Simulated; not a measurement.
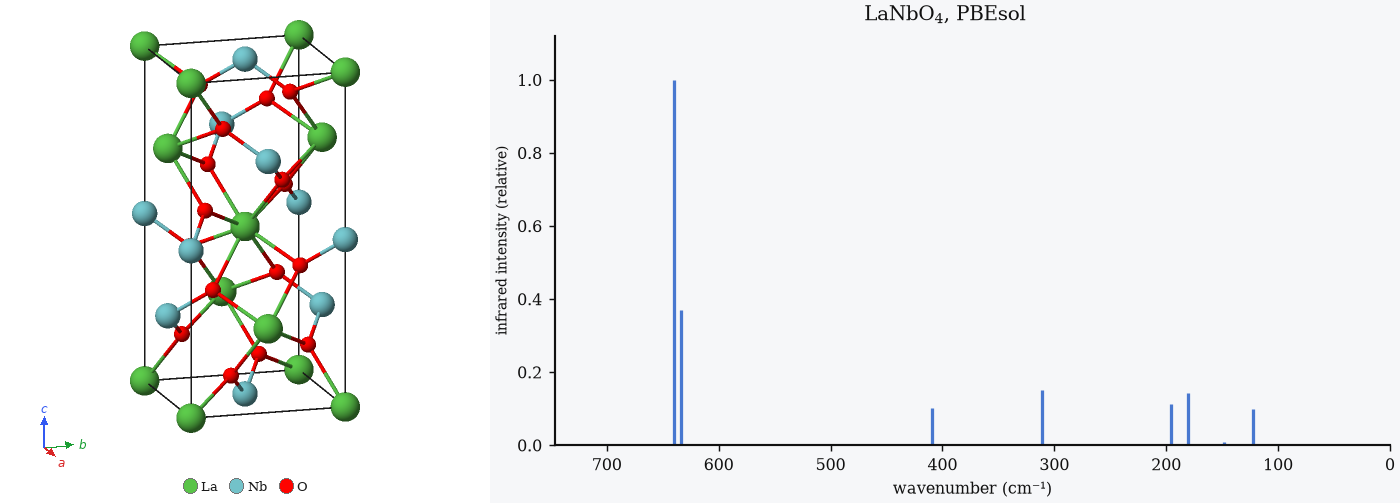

Infrared spectrum of the zone-centre phonons for LaNbO₄, space group I4_1/a (No. 88). The spectrum is scaled to its strongest line. These are zero-field (TO) frequencies; inactive modes don't show. The conventional cell is drawn beside the plot.

The strongest infrared line is at 639.8 cm⁻¹, followed by 633.3 (37 % of it), 311.4 (15 % of it) and 180.9 (14 % of it).

Calculation: perturbation theory at the zone centre of a relaxed insulator, optical modes (intensities summed over a level), dielectric tensors and Born charges, a negative frequency is imaginary, spin-unpolarised plane waves. Level: PBEsol.

| setting | value |
| --- | --- |
| periodic directions | 3 |
| potentials | PAW |
| wave cutoff | 420 eV |
| k mesh | 6×6×6 |

The given structure:
```
La Nb O
1.0
    -2.68498    2.68498    5.74983
     2.68498   -2.68498    5.74983
     2.68498    2.68498   -5.74983
La Nb O
2 2 8
Direct
  0.00000 0.00000 0.00000
  0.75000 0.25000 0.50000
  0.50000 0.50000 0.00000
  0.25000 0.75000 0.50000
  0.65607 0.57699 0.40721
  0.32699 0.41978 0.42092
  0.99885 0.90607 0.57908
  0.16978 0.24885 0.59279
  0.58022 0.00115 0.90721
  0.75115 0.34393 0.92092
  0.42301 0.83022 0.07908
  0.09393 0.67301 0.09279
```

Keep in mind: empty bands loosely converged; reference bands not vouched for.

Timing: the PBEsol phonon run behind this took 86 s (wall time) on one NVIDIA H100 GPU, with 2 threads of AMD EPYC 7R13 (Zen 3). The host was shared with other jobs. The program was a development build.
